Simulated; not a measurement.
# Geometry relaxation of AlP (part 1 of 2)

AlP (2 atoms in the cell), computed with DFT PBE, scalar-relativistic, plane waves, PAW, spin-polarised.

The structure derives from an entry of the Crystallography Open Database. It belongs to a series of runs on one base structure; here: linear chain of atoms. Figures and captions count atoms from 1; the log counts them from 0 in places.

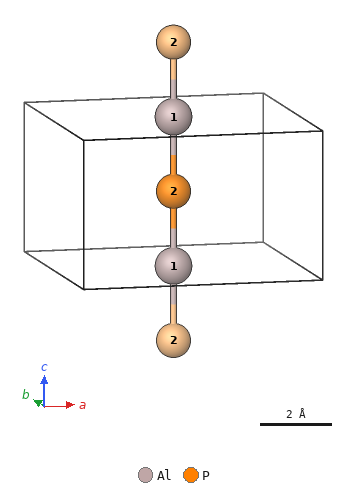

The starting structure (ball-and-stick view of the cell of the calculation, with the vacuum cut short, seen slightly off an axis; neighbours outside the cell are drawn fainter; atoms are numbered from 1 in the order of the input). Near neighbours in the crystal (not all of them lie inside the picture): Al has 2 P at 2.15 Å; P has 2 Al at 2.15 Å.

### Input
```yaml
crystal:
  lattice:
    - [9.0, 0.0, 0.0]
    - [0.0, 9.3, 0.0]
    - [0.0, 0.0, 4.2921267169]
  atoms:
    - { symbol: Al, position: [0.5, 0.5, 0.0], spin: 0.5 }
    - { symbol: P, position: [0.5, 0.5, 0.5], spin: 0.5 }
basis:
  ecutwfc: 420
kpoints:
  mp_grid: { grid: [1, 1, 15] }
hamiltonian:
  xc: pbe
scf:
  occupations: { method: gaussian, width: 0.05 }
output:
  forces: true
  stress: true
  eigenvalues: true
  populations: true
  write_density: true
  write_potential: true
  elf: true
  volumetric_format: npy
magnetization:
  spin_polarized: true
relax:
  adjacent_minimum: "off"
  f_tol: 0.01
  max_steps: 45
  cell: { fix: [a, b, alpha, beta, gamma], stress_tol: 0.03 }
```

Machine: 2 threads of Arm Neoverse V2, 24 GiB of memory available, shared host.

Launched with:
```bash
dft run input.yaml --threads 2 --pin off --max-ram 5120MiB --backend cpu --events-out ev --progress --plain --runs-dir out
```

### What the program printed
```
Engine: dft, aarch64-unknown-linux-gnu
Pseudopotentials: kind: paw
Pseudopotential: Al, paw, valence charge 3, recommended cutoff 420 eV (normal), Al.paw
Pseudopotential: P, paw, valence charge 5, recommended cutoff 420 eV (normal), P.paw
Functional definition: PBE
  parameter kappa = 0.804
  parameter beta = 0.06672455060314922
  exchange = pbe_x(kappa = kappa, mu = beta*pi^2/3)
  correlation = pbe_c(beta = beta)
Crystal: 2 atoms, lattice volume = 359.251 Å³
Basis set: ecut = 420 eV, 7023 PW (Γ), exchange–correlation on 128×128×60 points (8 copies of the dense FFT grid, shifted against one another)
Bands: 9, of which v1, the nominal top of the filled ones, is band 4 counted from 1 (3 counted from 0)
Symmetry: 8 space group operations
Space group: Pmmm (ITA 47), of the structure as read, at distance tolerance 7.1e-5 Å
Magnetic group: BNS 47.249 (UNI 347), of the structure as read, at distance tolerance 7.1e-5 Å
k-points: 8 of 15
Non-local potential: Al, projectors of the file, l = 0: 2, l = 1: 2, l = 2: 1
Non-local potential: P, projectors of the file, l = 0: 2, l = 1: 2, l = 2: 2
PAW form: soft (Blöchl's): semilocal exchange-correlation on the pseudo side does not see the compensation charge
PAW one-centre angular grid: Al, 110 points (default); XC on 64 Gauss nodes
PAW one-centre angular grid: P, 110 points (default); XC on 64 Gauss nodes
Initial density: superposition of atomic densities (neutral atoms: chi_scale 0, normalization atom)
Starting moments: Σ|m| = 1 μB on 2 of 2 sites
Initial wavefunctions: pseudopotential atomic-orbital guess
Functional: x = pbe(κ = 0.804, μ = 0.2195149727645171), c = pbe(β = 0.06672455060314922)
SCF iter   1: F=—  HF=-1292.070630 eV  |F-HF|=—  |Δ(HF+E_count)|=         —  Δρ=1.31e-2 (↑9.51e-3 ↓1.31e-2)  dr2=3.99e0  dr2_m=6.71e-2  M=0.000 μB ∫|m|=0.036 μB  β_m=0.30  ethr=3.10e-3  ⟨swp⟩=7.2  Hψ=1343  notcnv=0
preconditioner: auto → none  [insulator: Δε(μ)=1.184 eV  Ē_g=6.985 eV  σ=0.050 eV  W_gap=1.00  n_scr=12 (ndim 8)  ℏωp=4.8 eV  f_vac=0.629  D(μ)=0.00/eV (n_scr^D=0)  ε∞_Penn≈1.5]
SCF iter   2: F=—  HF=-1291.052251 eV  |F-HF|=—  |Δ(HF+E_count)|=    1.02e0  Δρ=5.97e-3 (↑5.02e-3 ↓5.97e-3)  dr2=4.08e-1  dr2_m=3.37e-2  M=0.000 μB ∫|m|=0.029 μB  β_m=0.30  ethr=3.10e-3  ⟨swp⟩=3.0  Hψ=462  notcnv=0  defer=16
SCF iter   3: F=—  HF=-1290.999260 eV  |F-HF|=—  |Δ(HF+E_count)|=   5.30e-2  Δρ=3.52e-3 (↑3.52e-3 ↓3.27e-3)  dr2=8.31e-2  dr2_m=1.67e-2  M=0.000 μB ∫|m|=0.023 μB  β_m=0.30  ethr=3.10e-3  ⟨swp⟩=2.8  Hψ=189  notcnv=0  defer=16
SCF iter   4: F=—  HF=-1290.996920 eV  |F-HF|=—  |Δ(HF+E_count)|=   2.34e-3  Δρ=1.61e-3 (↑1.59e-3 ↓1.61e-3)  dr2=3.14e-3  dr2_m=8.07e-3  M=0.000 μB ∫|m|=0.016 μB  β_m=0.30  ethr=1.04e-3  ⟨swp⟩=3.0  Hψ=233  notcnv=0  defer=16
SCF iter   5: F=—  HF=-1291.003474 eV  |F-HF|=—  |Δ(HF+E_count)|=   6.55e-3  Δρ=1.18e-3 (↑1.18e-3 ↓1.05e-3)  dr2=5.45e-4  dr2_m=4.02e-3  M=0.000 μB ∫|m|=0.013 μB  β_m=0.30  ethr=3.93e-5  ⟨swp⟩=2.8  Hψ=260  notcnv=0  defer=15
SCF iter   6: F=—  HF=-1291.006838 eV  |F-HF|=—  |Δ(HF+E_count)|=   3.36e-3  Δρ=7.92e-4 (↑7.69e-4 ↓7.92e-4)  dr2=2.57e-5  dr2_m=2.00e-3  M=0.000 μB ∫|m|=0.010 μB  β_m=0.30  ethr=6.81e-6  ⟨swp⟩=2.0  Hψ=247  notcnv=0  defer=15
Mixer restart at iter 6: flushing history
spin-set hold released at iteration 6 (site moments contracting): the magnetisation degrees of freedom join the quasi-Newton model from the next iteration; the mixer history was flushed
SCF iter   7: F=—  HF=-1291.008560 eV  |F-HF|=—  |Δ(HF+E_count)|=   1.72e-3  Δρ=5.56e-4 (↑5.49e-4 ↓5.56e-4)  dr2=8.44e-6  dr2_m=1.00e-3  M=0.000 μB ∫|m|=0.007 μB  β_m=0.65  ethr=3.21e-7  ⟨swp⟩=2.1  Hψ=214  notcnv=0  defer=15
SCF iter   8: F=—  HF=-1291.010290 eV  |F-HF|=—  |Δ(HF+E_count)|=   1.73e-3  Δρ=1.97e-5 (↑1.93e-5 ↓1.97e-5)  dr2=9.05e-6  dr2_m=3.98e-7  M=0.000 μB ∫|m|=0.001 μB  β_m=0.55  ethr=1.05e-7  ⟨swp⟩=3.6  Hψ=259  notcnv=0  defer=15
SCF iter   9: F=—  HF=-1291.010266 eV  |F-HF|=—  |Δ(HF+E_count)|=   2.38e-5  Δρ=8.78e-6 (↑8.33e-6 ↓8.78e-6)  dr2=1.84e-7  dr2_m=2.21e-7  M=0.000 μB ∫|m|=0.001 μB  β_m=0.55  ethr=1.05e-7  ⟨swp⟩=2.2  Hψ=197  notcnv=0  defer=15
SCF iter  10: F=—  HF=-1291.010268 eV  |F-HF|=—  |Δ(HF+E_count)|=   1.21e-6  Δρ=4.88e-6 (↑4.82e-6 ↓4.88e-6)  dr2=3.40e-9  dr2_m=7.65e-8  M=0.000 μB ∫|m|=0.001 μB  β_m=0.77  ethr=1.25e-9  ⟨swp⟩=17.6  Hψ=1362  notcnv=0
SCF iter  11: F=—  HF=-1291.010268 eV  |F-HF|=—  |Δ(HF+E_count)|=   6.37e-7  Δρ=1.16e-6 (↑1.16e-6 ↓8.90e-7)  dr2=2.03e-9  dr2_m=3.25e-9  M=0.000 μB ∫|m|=0.000 μB  β_m=0.87  ethr=4.25e-11  ⟨swp⟩=10.6  Hψ=1023  notcnv=0
SCF iter  12: F=—  HF=-1291.010268 eV  |F-HF|=—  |Δ(HF+E_count)|=   1.38e-8  Δρ=4.39e-7 (↑3.83e-7 ↓4.39e-7)  dr2=2.56e-10  dr2_m=5.27e-10  M=0.000 μB ∫|m|=0.000 μB  β_m=0.93  ethr=2.54e-11  ⟨swp⟩=7.9  Hψ=625  notcnv=0
SCF iter  13: F=—  HF=-1291.010268 eV  |F-HF|=—  |Δ(HF+E_count)|=   1.90e-9  Δρ=8.78e-8 (↑3.97e-8 ↓8.78e-8)  dr2=3.22e-11  dr2_m=8.41e-12  M=0.000 μB ∫|m|=0.000 μB  β_m=0.96  ethr=3.20e-12  ⟨swp⟩=7.2  Hψ=580  notcnv=0
SCF iter  14: F=-1291.010268 eV  HF=-1291.010268 eV  |F-HF|=9.09e-13  |Δ(HF+E_count)|=  2.14e-11  Δρ=1.04e-8 (↑6.49e-9 ↓1.04e-8)  dr2=5.18e-13  dr2_m=1.34e-13  M=0.000 μB ∫|m|=0.000 μB  ethr=1.00e-12  ⟨swp⟩=5.9  Hψ=503  notcnv=0
WARN: the starting moments were not kept: the SCF closed with an absolute magnetisation of 3.1e-7 μB, where they sum to 1 μB in size (2 sites). That is at most 0.1 of that sum. Measured as dr2_m measures the in/out step, that magnetisation stands 1.5e-14 eV from none, at or under the dr2_threshold of 1.0e-7 eV: it is no larger than a step whose dr2_m would equal this threshold. The system may hold no moment; this SCF shows only that its start led to no more than that. To try another start: raise the starting moments (crystal.atoms[].spin, magnetization.per_species, magnetization.initial_magnetization, or on a non-collinear deck that types none of these the spinor_matrix: blocks that start its atoms; where the total moment is fixed, keep their sum and leave initial_magnetization as it is; typed ones take the place of any that the run laid by itself, positive ones on a crystal's lanthanoids without a Hubbard term where scf.initial_density.shell_occupations: [] is typed) or, if the notice of its spin-set hold's release reads "site moments contracting" or "site moments show no strong build", lengthen the hold (scf.mixing.spin_hold: { on: { confirm: 4 } }). Each may lead to a state that holds a moment. A second SCF, from the converged charge density, with the starting moments and any scf.initial_density.shell_occupations laid on it anew, would have followed, and was not run: the deck does not ask for one (magnetization.retry_lost_moments is false, the default). To let it run, set magnetization.retry_lost_moments: true and run the deck again, where that key's refused combinations let it; where memory then withholds it, that run's warning says so.
SCF 1 converged in 14 iterations: F = -1291.010268 eV  dr2 = 5.18e-13
  greatest PAW one-centre occupation: 0.762 electrons in one spin orbital (limit 2), on the P atom at site 1 (counted from 0), in its partial waves of l = 0
relax step   1: F+E_penalty+E_count = -1291.01026834 eV  Δ(F+E_penalty+E_count) = +0.000e0 eV  max|allowed force component| = 1.972e-30 eV/Å  Δτ_max = 0.0000 Å  P = -0.375 GPa  Ω = 359.251 Å³  fix = [a, b, alpha, beta, gamma]  reactions: a +0.018, b +0.012 GPa  (14 SCF iters, accepted)
Crystal: 2 atoms, lattice volume = 355.162 Å³
Basis set: ecut = 420 eV, 6935 PW (Γ), exchange–correlation on 128×128×60 points (8 copies of the dense FFT grid, shifted against one another)
Initial density: handed on by an earlier stage of this run
Starting moments: Σ|m| = 1 μB on 2 of 2 sites; this step starts from the density that it was given
Initial wavefunctions: those handed on with the density
iter 1 solved again at ethr=4.92e-5 eV; its pass at ethr=3.10e-3 eV (dr2=3.94e-3 eV) is discarded
SCF iter   1: F=—  HF=-1291.031214 eV  |F-HF|=—  |Δ(HF+E_count)|=         —  Δρ=4.52e-4 (↑3.75e-4 ↓4.52e-4)  dr2=4.43e-3  dr2_m=1.11e-5  M=0.000 μB ∫|m|=0.001 μB  β_m=0.30  ethr=4.92e-5  ⟨swp⟩=2.3  Hψ=1292  notcnv=0
preconditioner: auto → none  [insulator: Δε(μ)=0.844 eV  Ē_g=8.123 eV  σ=0.050 eV  W_gap=1.00  n_scr=12 (ndim 8)  ℏωp=5.6 eV  f_vac=0.677  D(μ)=0.00/eV (n_scr^D=0)  ε∞_Penn≈1.5]
SCF iter   2: F=—  HF=-1291.029824 eV  |F-HF|=—  |Δ(HF+E_count)|=   1.39e-3  Δρ=2.35e-4 (↑1.83e-4 ↓2.35e-4)  dr2=8.31e-4  dr2_m=5.69e-6  M=0.000 μB ∫|m|=0.001 μB  β_m=0.40  ethr=4.92e-5  ⟨swp⟩=2.1  Hψ=197  notcnv=0
SCF iter   3: F=—  HF=-1291.029463 eV  |F-HF|=—  |Δ(HF+E_count)|=   3.61e-4  Δρ=6.31e-5 (↑3.75e-5 ↓6.31e-5)  dr2=3.27e-5  dr2_m=1.32e-6  M=0.000 μB ∫|m|=0.001 μB  β_m=0.44  ethr=1.04e-5  ⟨swp⟩=2.3  Hψ=208  notcnv=0
SCF iter   4: F=—  HF=-1291.029462 eV  |F-HF|=—  |Δ(HF+E_count)|=   1.18e-6  Δρ=1.63e-5 (↑1.03e-5 ↓1.63e-5)  dr2=1.31e-6  dr2_m=2.58e-7  M=0.000 μB ∫|m|=0.000 μB  β_m=0.64  ethr=4.09e-7  ⟨swp⟩=2.4  Hψ=207  notcnv=0
iter 5 did not close the SCF: its close was put off for a magnetic moment that had not settled (scf_convergence_deferred on its scf_iter line)
SCF iter   5: F=-1291.029462 eV  HF=-1291.029462 eV  |F-HF|=4.31e-8  |Δ(HF+E_count)|=   2.37e-7  Δρ=3.03e-6 (↑3.03e-6 ↓1.62e-6)  dr2=8.59e-8  dr2_m=6.73e-9  M=0.000 μB ∫|m|=0.000 μB  β_m=0.76  ethr=2.50e-9  ⟨swp⟩=13.2  Hψ=1213  notcnv=0
iter 6 did not close the SCF: its close was put off for a magnetic moment that had not settled (scf_convergence_deferred on its scf_iter line)
SCF iter   6: F=-1291.029462 eV  HF=-1291.029462 eV  |F-HF|=1.65e-10  |Δ(HF+E_count)|=   1.34e-8  Δρ=5.64e-7 (↑3.72e-7 ↓5.64e-7)  dr2=1.59e-9  dr2_m=5.82e-10  M=0.000 μB ∫|m|=0.000 μB  β_m=0.88  ethr=1.07e-9  ⟨swp⟩=6.3  Hψ=738  notcnv=0
iter 7 did not close the SCF: its close was put off for a magnetic moment that had not settled (scf_convergence_deferred on its scf_iter line)
SCF iter   7: F=-1291.029462 eV  HF=-1291.029462 eV  |F-HF|=2.93e-11  |Δ(HF+E_count)|=  9.77e-10  Δρ=8.93e-8 (↑8.93e-8 ↓5.75e-8)  dr2=7.08e-12  dr2_m=1.71e-11  M=0.000 μB ∫|m|=0.000 μB  β_m=0.94  ethr=1.99e-11  ⟨swp⟩=5.2  Hψ=674  notcnv=0
SCF iter   8: F=-1291.029462 eV  HF=-1291.029462 eV  |F-HF|=2.27e-13  |Δ(HF+E_count)|=  4.39e-11  Δρ=6.64e-9 (↑6.64e-9 ↓4.65e-9)  dr2=1.85e-13  dr2_m=8.65e-14  M=0.000 μB ∫|m|=0.000 μB  ethr=1.00e-12  ⟨swp⟩=4.0  Hψ=608  notcnv=0
the starting moments were not kept: the SCF closed with an absolute magnetisation of 4.3e-7 μB, where they sum to 1 μB in size (2 sites). That is at most 0.1 of that sum. Measured as dr2_m measures the in/out step, that magnetisation stands 1.9e-14 eV from none, at or under the dr2_threshold of 2.0e-7 eV: it is no larger than a step whose dr2_m would equal this threshold.
SCF 2 converged in 8 iterations: F = -1291.029462 eV  dr2 = 1.85e-13
  greatest PAW one-centre occupation: 0.764 electrons in one spin orbital (limit 2), on the P atom at site 1 (counted from 0), in its partial waves of l = 0
relax step   2: F+E_penalty+E_count = -1291.02946163 eV  Δ(F+E_penalty+E_count) = -1.919e-2 eV  max|allowed force component| = 1.578e-30 eV/Å  Δτ_max = 0.0000 Å  P = -0.099 GPa  Ω = 355.162 Å³  energy of the carried Pulay correction = +1.093e-4 eV  fix = [a, b, alpha, beta, gamma]  reactions: a +0.018, b +0.012 GPa  (8 SCF iters, dr2 threshold 2.00e-7 eV, accepted)
Crystal: 2 atoms, lattice volume = 353.557 Å³
Basis set: ecut = 420 eV, 6887 PW (Γ), exchange–correlation on 128×128×60 points (8 copies of the dense FFT grid, shifted against one another)
iter 1 solved again at ethr=7.51e-6 eV; its pass at ethr=3.10e-3 eV (dr2=6.01e-4 eV) is discarded
SCF iter   1: F=—  HF=-1291.031294 eV  |F-HF|=—  |Δ(HF+E_count)|=         —  Δρ=1.81e-4 (↑1.50e-4 ↓1.81e-4)  dr2=7.06e-4  dr2_m=1.74e-6  M=0.000 μB ∫|m|=0.001 μB  β_m=0.30  ethr=7.51e-6  ⟨swp⟩=2.6  Hψ=1252  notcnv=0
preconditioner: auto → none  [insulator: Δε(μ)=0.931 eV  Ē_g=8.139 eV  σ=0.050 eV  W_gap=1.00  n_scr=12 (ndim 8)  ℏωp=5.6 eV  f_vac=0.678  D(μ)=0.00/eV (n_scr^D=0)  ε∞_Penn≈1.5]
SCF iter   2: F=—  HF=-1291.031072 eV  |F-HF|=—  |Δ(HF+E_count)|=   2.22e-4  Δρ=9.29e-5 (↑7.25e-5 ↓9.29e-5)  dr2=1.30e-4  dr2_m=8.90e-7  M=0.000 μB ∫|m|=0.000 μB  β_m=0.40  ethr=7.51e-6  ⟨swp⟩=2.0  Hψ=202  notcnv=0
SCF iter   3: F=—  HF=-1291.031028 eV  |F-HF|=—  |Δ(HF+E_count)|=   4.34e-5  Δρ=2.54e-5 (↑1.51e-5 ↓2.54e-5)  dr2=5.28e-6  dr2_m=2.11e-7  M=0.000 μB ∫|m|=0.000 μB  β_m=0.45  ethr=1.63e-6  ⟨swp⟩=2.2  Hψ=208  notcnv=0
SCF iter   4: F=—  HF=-1291.031026 eV  |F-HF|=—  |Δ(HF+E_count)|=   2.61e-6  Δρ=6.18e-6 (↑4.06e-6 ↓6.18e-6)  dr2=1.90e-7  dr2_m=3.90e-8  M=0.000 μB ∫|m|=0.000 μB  β_m=0.65  ethr=2.50e-9  ⟨swp⟩=11.3  Hψ=1272  notcnv=0
iter 5 did not close the SCF: its close was put off for a magnetic moment that had not settled (scf_convergence_deferred on its scf_iter line)
SCF iter   5: F=-1291.031026 eV  HF=-1291.031026 eV  |F-HF|=5.70e-9  |Δ(HF+E_count)|=   5.39e-8  Δρ=9.35e-7 (↑9.35e-7 ↓7.56e-7)  dr2=1.11e-8  dr2_m=1.15e-9  M=0.000 μB ∫|m|=0.000 μB  β_m=0.68  ethr=2.38e-9  ⟨swp⟩=9.6  Hψ=932  notcnv=0
iter 6 did not close the SCF: its close was put off for a magnetic moment that had not settled (scf_convergence_deferred on its scf_iter line)
SCF iter   6: F=-1291.031026 eV  HF=-1291.031026 eV  |F-HF|=3.54e-10  |Δ(HF+E_count)|=  8.07e-10  Δρ=2.37e-7 (↑2.22e-7 ↓2.37e-7)  dr2=1.19e-11  dr2_m=1.67e-10  M=0.000 μB ∫|m|=0.000 μB  β_m=0.84  ethr=1.39e-10  ⟨swp⟩=5.9  Hψ=708  notcnv=0
SCF iter   7: F=-1291.031026 eV  HF=-1291.031026 eV  |F-HF|=3.87e-12  |Δ(HF+E_count)|=  4.71e-10  Δρ=2.49e-8 (↑2.49e-8 ↓1.35e-8)  dr2=6.26e-12  dr2_m=5.67e-13  M=0.000 μB ∫|m|=0.000 μB  ethr=1.00e-12  ⟨swp⟩=4.4  Hψ=654  notcnv=0
the starting moments were not kept: the SCF closed with an absolute magnetisation of 6.2e-7 μB, where they sum to 1 μB in size (2 sites). That is at most 0.1 of that sum. Measured as dr2_m measures the in/out step, that magnetisation stands 6.8e-14 eV from none, at or under the dr2_threshold of 2.0e-7 eV: it is no larger than a step whose dr2_m would equal this threshold.
SCF 3 converged in 7 iterations: F = -1291.031026 eV  dr2 = 6.26e-12
```

Time and hardware: the PBE cell relaxation behind this (2 atoms in its input) took 12 s (wall time) on 2 threads of Arm Neoverse V2. The machine was shared with other jobs. The program was a development build.
